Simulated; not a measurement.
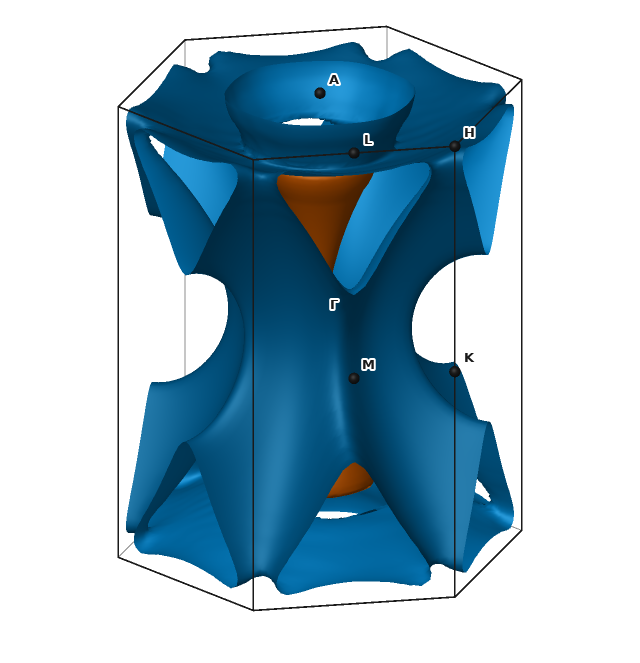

A computed Fermi surface in the first Brillouin zone. Each colour is one band. The brighter face of a sheet looks towards empty states.

Which Bravais lattice has this zone?

Answer. Hexagonal.

What do the sheets look like?

Answer. The orange sheet: one hole pocket centred at Γ (2.1 % of the zone).
The blue sheet: an open network that joins neighbouring zones in all directions (the band is filled at K, H, M and L and empty at Γ and A).

The surface was computed for NaHg2 in space group P6/mmm; other compounds with the same structure and electron count can look alike.

The calculation used DFT PBE, spin-orbit coupling, plane waves, PAW; levels and slopes on a dense k mesh at the converged density. Non-magnetic. With an inversion centre and no moment every band is doubly degenerate; a pair is shown and named once. Mesh 18×18×24, interpolated with the band slopes. Unrelaxed database geometry.

Necks and pockets thinner than about two mesh steps aren't resolved, so separate pockets may in truth be joined.

The run behind this (3 atoms in its input) needed 4 min of wall time on one thread of Intel Xeon 6975P-C (Granite Rapids), with a peak memory of 1.8 GiB. The host was shared, so the time is rough. The program was a development build.
